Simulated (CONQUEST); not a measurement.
**TiAs: 7 runs along one coordinate**

System: TiAs (P6₃/mmc, 8 atoms in the cell).
Method: Kohn-Sham DFT of a periodic cell, PBEsol, PseudoDojo NC PBEsol, no spin polarisation (CONQUEST 1.3).

The 7 runs differ only in the geometry, by an even scaling of the cell at fixed fractional positions. The structure derives from a Materials Project entry.

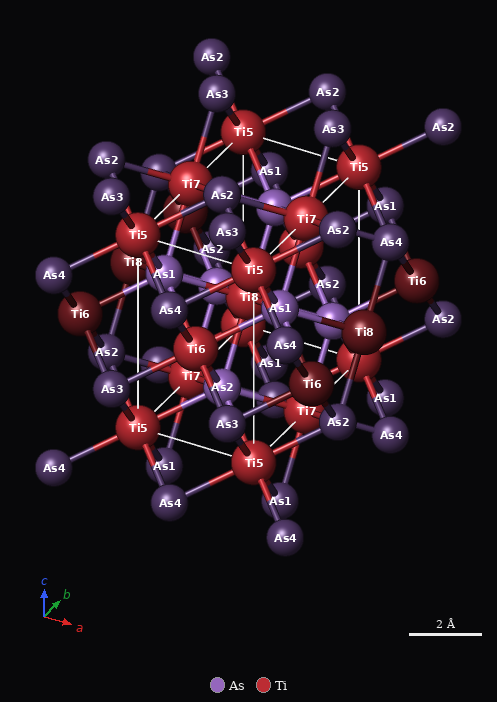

Figure 1. The structure of run 4 (ball-and-stick view of the cell of the calculation, seen at an oblique angle; neighbours outside the cell are drawn fainter; atoms are numbered from 1 in the order of the input). An atom can appear more than once, as a periodic image.

**Input of run 4**
```
IO.Title TiAs
IO.Coordinates coords.dat
IO.FractionalAtomicCoords T
IO.Iprint 2
IO.Iprint_init 1
General.NumberOfSpecies 2
General.PseudopotentialType hamann
AtomMove.TypeOfRun static
AtomMove.FullStress T
Grid.PointsAlongX 40
Grid.PointsAlongY 64
Grid.PointsAlongZ 72
DM.SolutionMethod diagon
Diag.MPMesh T
Diag.GammaCentred T
Diag.MPMeshX 7
Diag.MPMeshY 5
Diag.MPMeshZ 4
Diag.kT 0.00183747
minE.SCTolerance 1e-6
SC.MaxIters 100
IO.AtomChargeOutput T
%block ChemicalSpeciesLabel
1 74.920 As
2 47.880 Ti
%endblock
```

Command:
```bash
OMP_NUM_THREADS=1 Conquest
```

Lattice vectors (Å) and fractional positions of run 4:
```
   3.680188    0.000000    0.000000
   0.000000    6.023667    0.000000
   0.000000    0.000000    6.374272
As  0.000000  0.250000  0.666667
As  0.500000  0.250000  0.166667
As  0.000000  0.750000  0.333333
As  0.500000  0.750000  0.833333
Ti  0.000000  0.000000  0.000000
Ti  0.500000  0.000000  0.500000
Ti  0.000000  0.500000  0.000000
Ti  0.500000  0.500000  0.500000
```

Run 2 has the same physical settings and fractional positions; its lattice vectors (Å) are:
```
   3.630449    0.000000    0.000000
   0.000000    5.942256    0.000000
   0.000000    0.000000    6.288122
```

**Results, with one run withheld**

| run | volume per atom (Å³) | free energy per atom, from the lowest run given (meV) | pressure (GPa) |
| --- | --- | --- | --- |
| 1 | 16.603 | 19.50 | 7.24 |
| 2 | 16.957 | ? | ? |
| 3 | 17.310 | 0.28 | 1.51 |
| 4 | 17.663 | 0.00 | −1.22 |
| 5 | 18.017 | 5.18 | −3.38 |
| 6 | 18.370 | 14.99 | −5.49 |
| 7 | 18.723 | 29.35 | −7.49 |

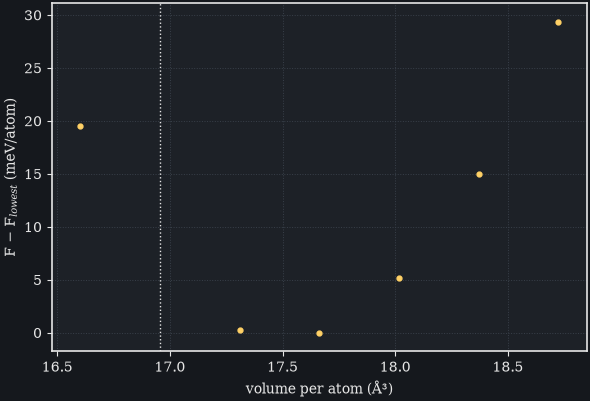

Figure 2. Free energy per atom of the runs given; the dotted line marks run 2.

Fit the runs given and predict run 2.

A cubic polynomial in V^(−2/3) (the Birch–Murnaghan form), fitted to the 6 runs given, misses them by at most 0.06 meV per atom. With x = V^(−2/3) − 0.14692 Å⁻², it reads F = 0.86687 − 2009.3 x + 7.0501e+05 x² + 6.394e+05 x³ (meV per atom). At run 2 it gives 6.55 meV per atom, and the run itself gives 6.79. The slope of the fit gives a pressure −dF/dV of 4.29 GPa there, and the run prints 4.38 GPa. The two needn't agree exactly: the fit is approximate, and the printed stress carries an error of its own. The fit has its minimum at 17.503 Å³ per atom, where V d²F/dV² gives 127 GPa. Cell shape and fractional positions are held, so this is the stiffness under even scaling; the relaxed bulk modulus wasn't computed.

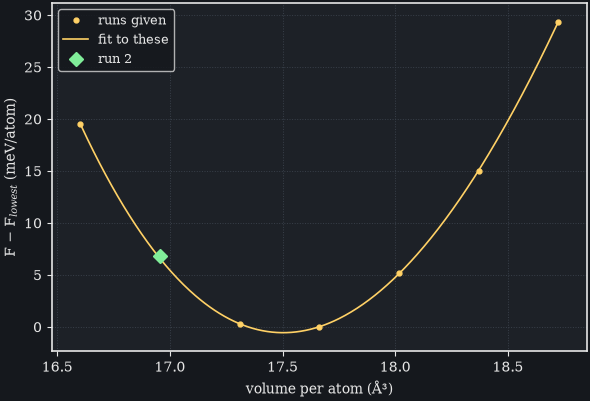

Figure 3. The fit and the withheld run.

**Some lines of the output (run 2)**
```
[...]
          DFT Total Energy                 :      -661.101451074902911 Ha
          Free Energy (E-TS)               :      -661.140690100906113 Ha
          DFT Total Energy                 :      -661.130922849170020 Ha
          Free Energy (E-TS)               :      -661.138483456482732 Ha
          DFT Total Energy                 :      -661.136129938253589 Ha
          Free Energy (E-TS)               :      -661.138456477325462 Ha
          DFT Total Energy                 :      -661.136198207043435 Ha
          Free Energy (E-TS)               :      -661.138456305001341 Ha
          DFT Total Energy                 :      -661.136196079538081 Ha
          Free Energy (E-TS)               :      -661.138456509348771 Ha
          DFT Total Energy                 :      -661.136197885048773 Ha
      | Free Energy as E-TS      =      -661.138456509348771 Ha
      |* DFT total energy        =      -661.136197885048773 Ha
    force: Average pressure:      4.38201724 GPa
```

Notes: With a small basis of atomic orbitals these values can differ much from converged plane-wave results.

Run times: 7 timed runs behind this (PBEsol equation of state) needed 2.3 to 3.3 min of wall time each (median 2.5 min), on one thread of Intel Xeon 6975P-C (Granite Rapids). The hosts were shared with other jobs, which can slow a run.
